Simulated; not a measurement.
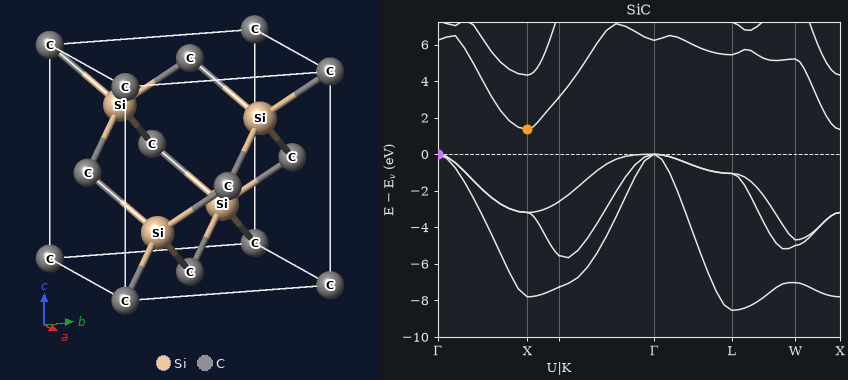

Band structure of zincblende SiC, space group F-43m (No. 216), 2 atoms in the primitive cell, relaxed with r2SCAN (cubic a = 4.356 Å), beside the structure. Method: PBE, built-in PAW set, no spin polarisation, no spin-orbit coupling, 10×10×10 k mesh, 420 eV cutoff, Fermi-Dirac smearing of 0.02 eV. Energies are counted from the top of the valence band.

The material is gapped. The gap along this path is 1.36 eV and indirect, from the valence-band top at Γ to the conduction-band bottom at X; the smallest direct gap is 4.55 eV, at X. Three bands meet at the valence-band top at Γ: it is triply degenerate (spin aside). The top valence band spans 4.7 eV and the lowest conduction band 5.8 eV. The direct gaps are 4.55 eV at X, 6.49 eV at L and 9.90 eV at W.

LDA, GGA and most meta-GGA functionals understate gaps. The cell is at 4 GPa in this functional.

The PBE band structure behind this (2 atoms in its input) took 0.82 s on 2 threads of Arm Neoverse V2, with a peak memory of 0.26 GiB. The host was shared, so the time is rough. The program was a development build.
